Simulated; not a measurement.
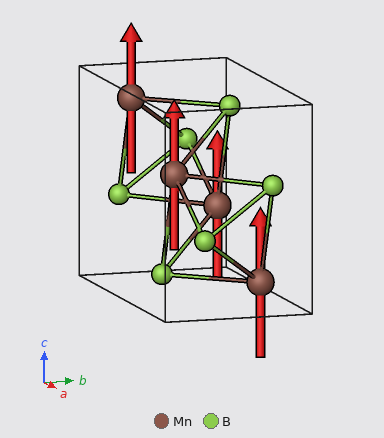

A ball-and-stick picture of a crystal structure, seen slightly off an axis. The simulation cell is drawn as a box. Arrows are the site magnetic moments above 0.25 μB (those induced on non-metal atoms are left out); longer means larger, and red and blue are up and down (without spin-orbit coupling the axis itself is arbitrary).

This is the state reached for MnB. Theory: DFT PBE, scalar-relativistic, plane waves, PAW. Numerical settings: a 420 eV plane-wave basis, 8×12×10 k-mesh, Gaussian smearing of 0.2 eV, collinear spins.

> Characterise the magnetic order.

Ferromagnetic (within this cell). Site moments: 4 Mn +1.8 μB. The net spin moment of the whole cell is 7.2 μB.

Starting structure: a structure as deposited in the Crystallography Open Database. The geometry was optimised with DFT PBE, scalar-relativistic, plane waves, PAW.

The PBE cell relaxation behind this (8 atoms in its input) took 3.6 min of wall time on one thread of AMD EPYC 9R45 (Zen 5), with a peak memory of 1.1 GiB. The host was shared, and the program was a development build.
